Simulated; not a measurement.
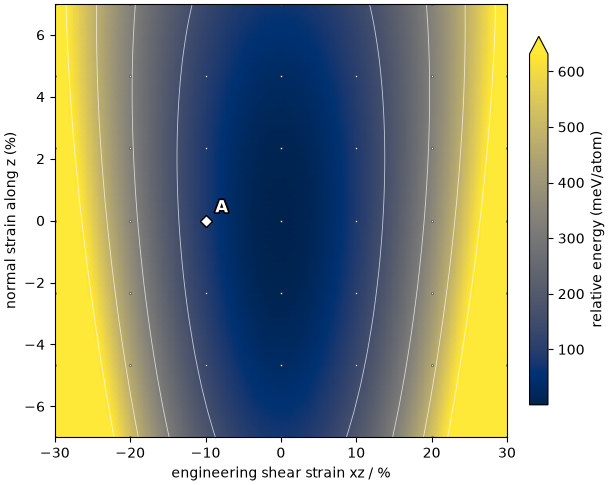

BN (F-43m, No. 216; 2 atoms in the cell). The energy is mapped over two homogeneous strains. The first coordinate is: engineering shear strain xz; the second: normal strain along z. Nothing is relaxed (fractional coordinates fixed). Grid: 7 × 7 points; 28 points were computed and 21 follow by symmetry. Points are written as (first, second). Energies: meV/atom, counted from the lowest grid point. The band gap closes in part of the range. Computed with DFT LDA, scalar-relativistic, plane waves, PAW. Settings: cutoff 520 eV, k-mesh 12×12×12, gaussian smearing 0.05 eV, no spin polarisation.

Drawn: a smooth colour map with a few white contour lines, dots at the grid points, one colour for all values above the top of the scale, the point A. Between grid points the surface is interpolated.

Q: Which way does the force act at A, and how strong is it?

A: A, at (−10 %, 0.00 %), is not a stationary point. The computed force is 17 meV/atom for each 1 % towards larger values of engineering shear strain xz and 3.2 meV/atom for each 1 % towards larger values of normal strain along z.

PAW datasets: the set soft_1.

Run time: the run behind this (2 atoms in its input) took 4.8 min on one thread of Arm Neoverse N1. Command: `dft run input.yaml --threads 1 --pin off --max-ram 2048MiB --backend cpu --events-out ev --progress --plain --runs-dir out`. The host was shared, so the time is rough. The program was a development build.
